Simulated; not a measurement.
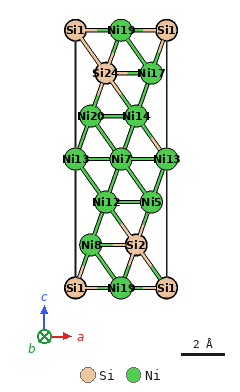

Starting structure of an interface cell of composition SiNi₃. The picture is a ball-and-stick view of the cell of the calculation, seen along the b axis.

Case: antiphase boundary on (1 1 1), shift by [0.5, 0.5, 0] of the cube.

Theory: DFT PBE, scalar-relativistic, plane waves, PAW.

Input file:
```yaml
crystal:
  lattice:
    - [4.9586111077, 0.0, 0.0]
    - [-2.4793055538, 4.2942831867, 0.0]
    - [0.0, 0.0, 12.1460670467]
  atoms:
    - { symbol: Si, position: [0.0, 0.0, 0.0] }
    - { symbol: Si, position: [0.6666666667, 0.3333333333, 0.1666666667] }
    - { symbol: Si, position: [0.3333333333, 0.6666666667, 0.3333333333] }
    - { symbol: Ni, position: [0.5, 0.5, 0.5] }
    - { symbol: Ni, position: [0.8333333333, 0.1666666667, 0.3333333333] }
    - { symbol: Ni, position: [0.1666666667, 0.8333333333, 0.1666666667] }
    - { symbol: Ni, position: [0.5, 0.0, 0.5] }
    - { symbol: Ni, position: [0.1666666667, 0.3333333333, 0.1666666667] }
    - { symbol: Ni, position: [0.8333333333, 0.6666666667, 0.3333333333] }
    - { symbol: Ni, position: [0.0, 0.5, 0.0] }
    - { symbol: Ni, position: [0.6666666667, 0.8333333333, 0.1666666667] }
    - { symbol: Ni, position: [0.3333333333, 0.1666666667, 0.3333333333] }
    - { symbol: Ni, position: [0.0, 1.0, 0.5] }
    - { symbol: Ni, position: [0.6666666667, 0.3333333333, 0.6666666667] }
    - { symbol: Ni, position: [0.3333333333, 0.6666666667, 0.8333333333] }
    - { symbol: Ni, position: [0.5, 0.5, 0.0] }
    - { symbol: Ni, position: [0.8333333333, 0.1666666667, 0.8333333333] }
    - { symbol: Ni, position: [0.1666666667, 0.8333333333, 0.6666666667] }
    - { symbol: Ni, position: [0.5, 0.0, 0.0] }
    - { symbol: Ni, position: [0.1666666667, 0.3333333333, 0.6666666667] }
    - { symbol: Ni, position: [0.8333333333, 0.6666666667, 0.8333333333] }
    - { symbol: Si, position: [0.0, 0.5, 0.5] }
    - { symbol: Si, position: [0.6666666667, 0.8333333333, 0.6666666667] }
    - { symbol: Si, position: [0.3333333333, 0.1666666667, 0.8333333333] }
basis:
  ecutwfc: 420
kpoints:
  mp_grid: { grid: [12, 12, 3] }
hamiltonian:
  xc: pbe
scf:
  occupations: { method: gaussian, width: 0.1 }
output:
  forces: true
  stress: true
  eigenvalues: true
  populations: true
  write_density: true
  write_potential: true
  elf: true
  volumetric_format: npy
relax:
  adjacent_minimum: "off"
  f_tol: 0.02
  max_steps: 45
  cell: { fix: [a, b, alpha, beta, gamma], stress_tol: 0.1 }
```

Command:
```bash
dft run input.yaml --threads 4 --pin off --max-ram 11264MiB --backend cpu --events-out ev --progress --plain --runs-dir out
```

What does the optimiser find from here?

The largest moves relative to the cell, 0.14 Å, are those of Si1, Si3, Si22 and Si24. Si3 goes in a general direction near [2 1 0]. Largest moves by element: Si 0.14 Å, Ni 0.12 Å. The volume changes by +0.6 %, with a = b unchanged at 4.959 Å, c 12.146 → 12.222 Å (+0.6 %). Some distances before and after: Si1–Si24 2.479 → 2.730 Å, Ni10–Ni15 2.479 → 2.712 Å, Ni14–Si22 2.479 → 2.373 Å, Ni13–Si23 2.479 → 2.379 Å. The energy falls by 0.439 eV per cell of the calculation in 4 accepted moves (5 points after the start). Largest force component: 0.67 eV/Å at the start, 0.0016 eV/Å at the end. The pressure goes from 1.05 to −0.12 GPa. At 1 point the geometry stayed and the basis and grid were re-selected for the new cell (energy shift of 0.5 meV per cell of the calculation at most each time).

History of the run:

```tsv
step	E − E(0), meV/atom	largest force component, eV/Å	pressure, GPa	volume, Å³/atom	note
0	0.00	0.6694	1.05	10.776	
1	-8.50	0.4097	0.36	10.806	
2	-17.48	0.0838	0.45	10.807	
3	-18.18	0.0206	-0.56	10.866	
4	-18.25	0.0016	-0.12	10.844	
5	-18.27	0.0016	-0.12	10.844	same geometry, new basis
```

After the run, drawn alike:

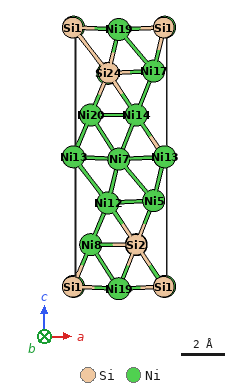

Limits of the set-up: an element that often carries a moment was run without spin polarisation.

Timing: a run of the PBE cell relaxation behind this (24 atoms in its input) took 8.7 min of wall time on 4 threads of Intel Xeon Platinum 8488C (Sapphire Rapids), with a peak memory of 4.7 GiB. The host was shared, so the time is rough. The program was a development build.
